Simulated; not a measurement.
Start from this file.

```
CELL_PARAMETERS angstrom
-1.41199 0.00000 2.18033
-2.80219 0.00000 -2.16663
2.10709 -3.64961 -0.00685
ATOMIC_POSITIONS crystal
Cu 0.00000 0.00000 0.00000
Cu 0.33333 0.33333 0.66667
Cu 0.66667 0.66667 0.33333
```

Q: Work out the structure from the coordinates.

A: The element is copper. Strictly the space group is C2/m (No. 12, within 0.01 Å). It is a distorted form of a face-centred cubic structure, space group Fm-3m (No. 225) within 0.45 Å: face-centred cubic (Cu type). The cell holds three atoms. Each Cu atom is coordinated by twelve Cu in a distorted cuboctahedral arrangement at 2.43 to 2.60 Å. The bonds build a three-dimensional framework.

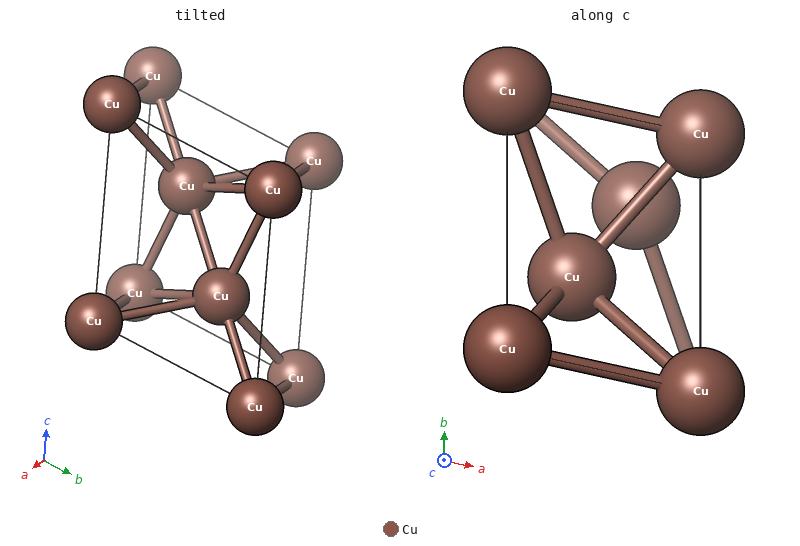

The image is a ball-and-stick drawing of a crystal, viewed slightly off an axis and along the c axis. The unit cell is outlined; an atom on or near a face, edge or corner is repeated at each equivalent position.

The structure comes from a structure based on an entry of the Materials Project. The cell was then strained or its atoms displaced on purpose. The program was used for an electronic-structure calculation on it.

At this level of theory the cell isn't at rest (compressed, at 13 GPa), so its distances can differ from those at equilibrium, the more so the softer the solid.

The PBE single point behind this (3 atoms in its input) took 11 s of wall time on 4 threads of Arm Neoverse N1, with a peak memory of 0.56 GiB. The command was `dft run input.yaml --threads 4 --pin off --max-ram 8192MiB --backend cpu --events-out ev --progress --plain --runs-dir out`. The host was shared, so the time is rough. The program was a development build.
